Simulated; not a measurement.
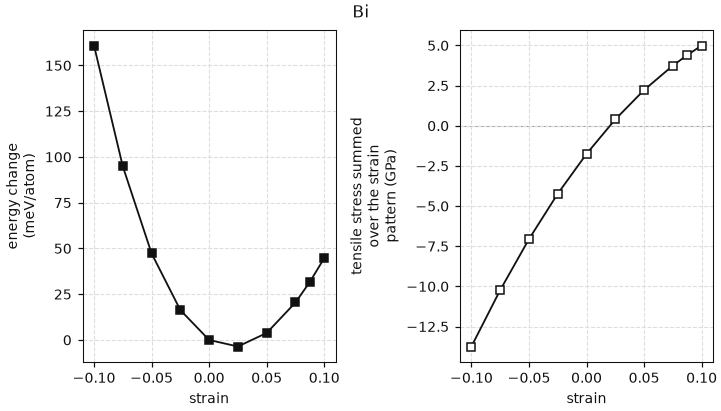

The plot gives the computed energy change and tensile stress summed over the strain pattern against strain for Bi, space group R-3m (No. 166).

Cell as given: a = 4.746 Å, b = 4.746 Å, c = 4.746 Å, α = 57.23°, β = 57.23°, γ = 57.23°; 2 atoms.

Method: homogeneous strain of a crystal along one Voigt pattern with engineering shear, fractional coordinates fixed, by plane-wave density functional theory with PAW datasets, free energies less that of the undisturbed cell; scalar-relativistic. Level: PBE, no spin polarisation.

```csv
setting,value
wave cutoff,420 eV
k mesh,12×12×12
occupations,Gaussian
smearing width,0.15 eV
k shift,"(0, 0, 0) (mesh steps)"
start,as given
strain pattern,"(1, 0, 0, 0, 0, 0) (xx yy zz yz xz xy with engineering shear)"
```

Give the values behind the plot as a table.

```json
{"strain": "-0.1000", "energy change (meV/atom)": "161", "tensile stress summed over the strain pattern (GPa)": "-13.7"}
{"strain": "-0.0750", "energy change (meV/atom)": "95", "tensile stress summed over the strain pattern (GPa)": "-10.2"}
{"strain": "-0.0500", "energy change (meV/atom)": "47", "tensile stress summed over the strain pattern (GPa)": "-7.1"}
{"strain": "-0.0250", "energy change (meV/atom)": "16", "tensile stress summed over the strain pattern (GPa)": "-4.2"}
{"strain": "0.0000", "energy change (meV/atom)": "0", "tensile stress summed over the strain pattern (GPa)": "-1.7"}
{"strain": "0.0250", "energy change (meV/atom)": "-4", "tensile stress summed over the strain pattern (GPa)": "0.4"}
{"strain": "0.0500", "energy change (meV/atom)": "4", "tensile stress summed over the strain pattern (GPa)": "2.2"}
{"strain": "0.0750", "energy change (meV/atom)": "20", "tensile stress summed over the strain pattern (GPa)": "3.8"}
{"strain": "0.0875", "energy change (meV/atom)": "32", "tensile stress summed over the strain pattern (GPa)": "4.4"}
{"strain": "0.1000", "energy change (meV/atom)": "45", "tensile stress summed over the strain pattern (GPa)": "5.0"}
```

Caveats: reference crystal is not relaxed.

Timing: 10 of the runs behind this (PBE single point; inputs of 2 atoms) took 14 to 58 s of wall time each (median 39 s), on one thread of Arm Neoverse V1. Launch command: `dft run input.yaml --threads 1 --pin off --max-ram 2560MiB --backend cpu --events-out ev --progress --plain --runs-dir out`. The hosts were shared, and the program was a development build.
